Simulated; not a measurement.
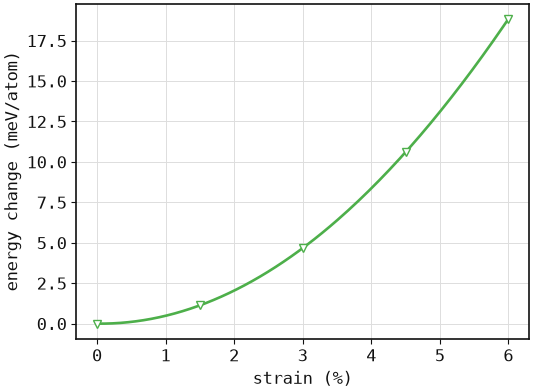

The plot gives the computed energy change against strain.

How it was computed, with an electronic-structure code: energy, stress and cell of a relaxed crystal along a series of strains, atoms and what the cell freedom names relaxed within the symmetry; stress is positive in compression; plane waves with PAW datasets, Γ-centred k mesh; energies extrapolated to zero smearing. Level: PBEsol, no spin polarisation.

For which of these solids was it computed?
A. TiC, Fm-3m (No. 225), 9.9 Å³/atom, strain kind isotropic
B. Rh, Fm-3m (No. 225), 13.5 Å³/atom, strain kind biaxial ab
C. Al₃Ru₂, I4/mmm (No. 139), 13.5 Å³/atom, strain kind shear ca

Answer. C, Al₃Ru₂: energy change from 0.00 meV/atom to 18.84 meV/atom. The others give: TiC, energy change from 0 meV/atom to 321 meV/atom; Rh, energy change from 0.00 meV/atom to 40.54 meV/atom.

For Al₃Ru₂, limits of the calculation: given cell holds a small stress on this mesh.

For Rh, limits of the calculation: given cell holds a small stress on this mesh.

For TiC, limits of the calculation: far from the equilibrium volume.

Time and hardware: 19 timed runs behind this (inputs of 2 to 10 atoms) needed 13 s to 2.9 min of wall time each (median 50 s), on one thread of various AMD EPYC and Intel Xeon processors. The hosts were shared, and the program was a development build.
